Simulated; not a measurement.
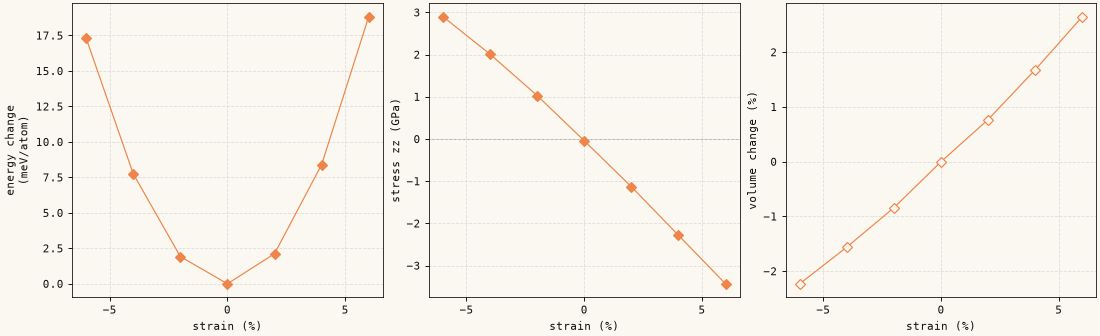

Computed with an electronic-structure code: energy, stress and cell of a relaxed crystal along a series of strains, atoms and what the cell freedom names relaxed within the symmetry; stress is positive in compression; plane waves with PAW datasets, Γ-centred k mesh; energies extrapolated to zero smearing. Level: PBE, no spin polarisation.

wave cutoff 420 eV; k mesh 12×12×8; occupations Gaussian; smearing width 0.1 eV; strain kind uniaxial along c; cell freedom lengths a and b free, angles held.

Cell as given: a = 4.395 Å, b = 4.395 Å, c = 6.215 Å, α = 90.00°, β = 90.00°, γ = 90.00°; 4 atoms.

Energy change, stress zz and volume change against strain for GaSb, space group F-43m (No. 216).

The energy rises on both sides of the starting structure, which is therefore the lowest of these points. The energy change is 17.31 meV/atom at strain −6 % and 18.83 meV/atom at 6 %; the lowest computed point is at strain 0 % (0.00 meV/atom). The stress zz falls from 2.90 GPa at strain −6 % to −3.43 GPa at 6 %, and changes sign near 0 %. The volume change rises from −2.23 % at strain −6 % to 2.65 % at 6 %.

Keep in mind: a crossing between the sampled k points may be missed; the gap is small or closes, and spin-orbit coupling could change it.

Input of one of the runs behind the figure:
```
crystal:
  lattice:
    - [3.107743624, 3.107743624, 0.0]
    - [-3.107743624, 3.107743624, 0.0]
    - [0.0, 0.0, 6.215487248]
  atoms:
    - { symbol: Ga, position: [0.0, 0.0, 0.0] }
    - { symbol: Ga, position: [0.5, 0.5, 0.5] }
    - { symbol: Sb, position: [0.5, 0.0, 0.25] }
    - { symbol: Sb, position: [0.0, 0.5, 0.75] }
basis:
  ecutwfc: 420
kpoints:
  mp_grid: { grid: [12, 12, 8] }
hamiltonian:
  xc: pbe
scf:
  occupations: { method: gaussian, width: 0.1 }
output:
  forces: true
  stress: true
  eigenvalues: true
```

Launched with:
```bash
dft run input.yaml --threads 1 --pin off --max-ram 2560MiB --backend cpu --events-out ev --progress --plain --runs-dir out
```

Wall time of the runs with 4 atoms in the input: PBE single point, 52 s on one thread of AMD EPYC 7R43 (Zen 3); PBE cell relaxation (6 runs), 3.7 to 4.7 min each on one thread of Arm Neoverse V1. Each time covers all that its run computed. The hosts were shared, so the times are rough. The program was a development build.
